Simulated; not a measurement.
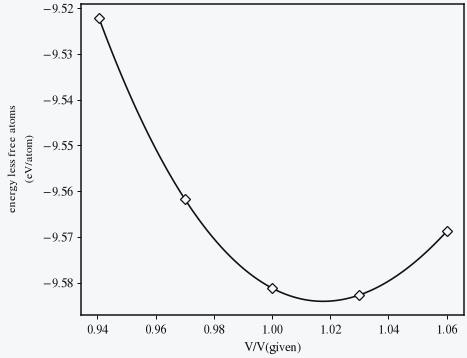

The plot gives the computed energy less free atoms against V/V(given) for ZrN, space group Fm-3m (No. 225).

Cell as given: a = 3.230 Å, b = 3.230 Å, c = 3.230 Å, α = 60.00°, β = 60.00°, γ = 60.00°; 2 atoms.

Method: periodic Kohn-Sham DFT of a crystal at fixed atoms, scaled to the stated factor times the given cell, energy less spherical unpolarised free atoms. Level: PBE.

```csv
setting,value
method,all-electron LAPW
relativity,scalar
k mesh,9×9×9
occupations,Fermi–Dirac
smearing width,0.01 eV
basis error target,0.25 (meV/atom)
nucleus,Gaussian
```

V(given) is 11.92 Å³/atom.

The numbers behind the figure:

```
V/V(given)  energy less free atoms (eV/atom)
     0.941                           -9.5221
     0.970                           -9.5617
     1.000                           -9.5812
     1.030                           -9.5827
     1.060                           -9.5688
```

Timing: 5 timed runs behind this (inputs of 2 atoms) needed 6.9 to 12 s of wall time each (median 7.5 s), on one thread of Arm Neoverse V2 (where recorded). Some hosts were shared, so the times are rough. The program was a development build.
